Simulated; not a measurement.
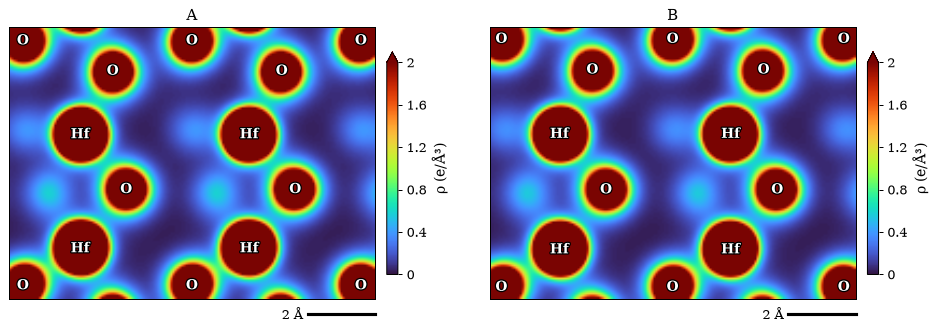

HfO$_{2}$. The valence electron density of two cells that differ in size, on the (101) plane of each (indices in the axes of the calculation cell), at one length scale and on one colour scale: B has 11.6 Å³ an atom and A 11.2.

The calculation used Kohn-Sham DFT of a periodic cell, PBE with D3(BJ), built-in PAW.

Core electrons are frozen (PAW), and the valence fields are smoothed inside the atomic spheres.

**What changes from the larger cell to the smaller?**

From the larger cell to the smaller, Hf–O goes from 2.06 to 2.04 Å, and the density at its midpoint from 0.82 to 0.88 e/Å³; the pressure goes from −8 to 0.9 GPa; the Kohn–Sham gap goes from 4.3 eV to 4.4 eV.

Time and hardware: of two timed runs behind this (PBE+D3(BJ) single point; inputs of 12 atoms), the shorter needed 27 s of wall time and the longer 28 s, on 2 threads of AMD EPYC 7B13 (Zen 3). The hosts were shared, and the program was a development build.
